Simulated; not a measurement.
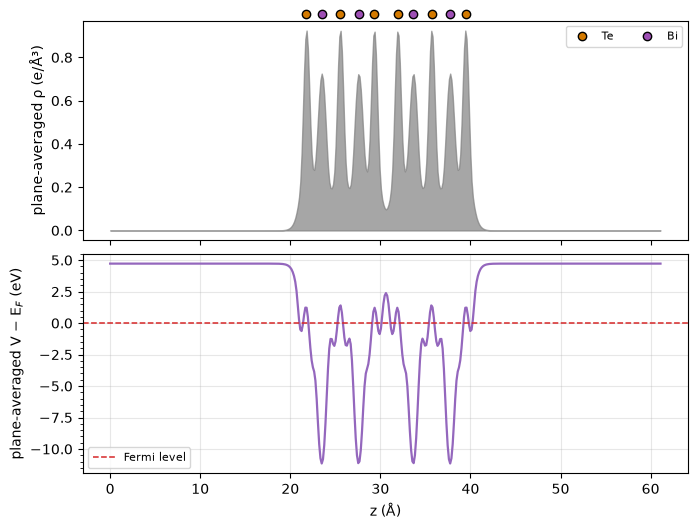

*Bi2Te3 (slab). Plane average of the electrostatic potential (local pseudopotential plus Hartree) felt by an electron and of the valence pseudo-density across the slab. Circles mark the heights of the atoms.*

These are results of DFT PBE+D3(BJ), scalar-relativistic, plane waves, PAW, not measurements.

Core electrons are frozen (PAW), and the valence fields are smoothed inside the atomic spheres.

```yaml
crystal:
  lattice:
    - [4.36939, 0.00000, 0.00000]
    - [-2.18470, 3.78401, 0.00000]
    - [0.00000, 0.00000, 61.23722]
  atoms:
    - { symbol: Te, position: [0.00000, 0.00000, 0.35559] }
    - { symbol: Bi, position: [0.33333, 0.66667, 0.38384] }
    - { symbol: Te, position: [0.66667, 0.33333, 0.41714] }
    - { symbol: Bi, position: [0.00000, 0.00000, 0.45032] }
    - { symbol: Te, position: [0.33333, 0.66667, 0.47876] }
    - { symbol: Te, position: [0.66667, 0.33333, 0.52124] }
    - { symbol: Bi, position: [0.00000, 0.00000, 0.54968] }
    - { symbol: Te, position: [0.33333, 0.66667, 0.58286] }
    - { symbol: Bi, position: [0.66667, 0.33333, 0.61616] }
    - { symbol: Te, position: [0.00000, 0.00000, 0.64441] }
```

**How far above the Fermi level of the calculation is the vacuum level?**

4.7 eV. The slab has a gap, so where the Fermi level lies in it, or at its edge, is a convention, and this isn't a work function in the metallic sense.

**What are the slab's thickness and the vacuum gap?**

The outermost nuclei are 17.7 Å apart, in 10 atomic planes; the rest of the cell's height, 43.6 Å, is vacuum.

Timing: a run of the PBE+D3(BJ) cell relaxation behind this (10 atoms in its input) took 2.7 min on 4 threads of Arm Neoverse V1, with a peak memory of 2.7 GiB. Command: `dft run input.yaml --threads 4 --pin off --max-ram 10240MiB --backend cpu --events-out ev --progress --plain --runs-dir out`. The host was shared, so the time is rough. The program was a development build.
